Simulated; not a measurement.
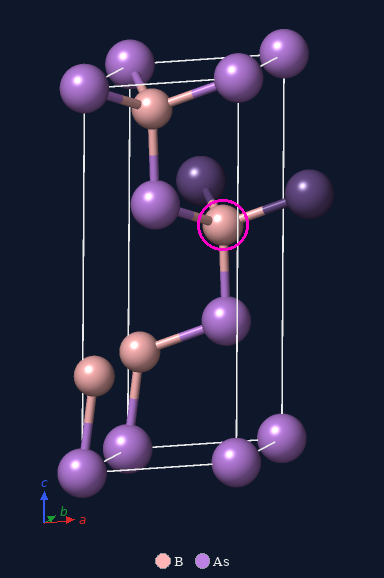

A ball-and-stick rendering, viewed slightly off an axis. Thin lines show the unit cell, with boundary atoms drawn in all their periodic places. The neighbours of the ringed atom that lie outside the box are added in fainter colours.

Size of the cell: a = 3.38 Å, b = 3.38 Å, c = 8.28 Å, α = 88.83°, β = 87.66°, γ = 60.00°.

> Find the formula by counting the atoms in the cell.

BAs. The cell holds 3 B, 3 As, counting shared atoms by their share.

> Describe the circled atom and its bonds.

It is a boron atom, bonded to four As in a tetrahedral arrangement at about 2.1 Å.

> Describe the connectivity.

The bonds build a three-dimensional framework.

> Which symmetric structure lies closest to this one?

It is a distorted form of a face-centred cubic structure, space group F-43m (No. 216) within 0.45 Å: zinc blende (sphalerite type).

Source of the structure: a structure as deposited in the Crystallography Open Database. The cell was then strained or its atoms displaced on purpose. An electronic-structure calculation with the program was run on it.

The PBE single point behind this (6 atoms in its input) took 22 s on 2 threads of Arm Neoverse V2, with a peak memory of 0.57 GiB. Launch command: `dft run input.yaml --threads 2 --pin off --max-ram 5120MiB --backend cpu --events-out ev --progress --plain --runs-dir out`. The host was shared, so the time is rough. The program was a development build.
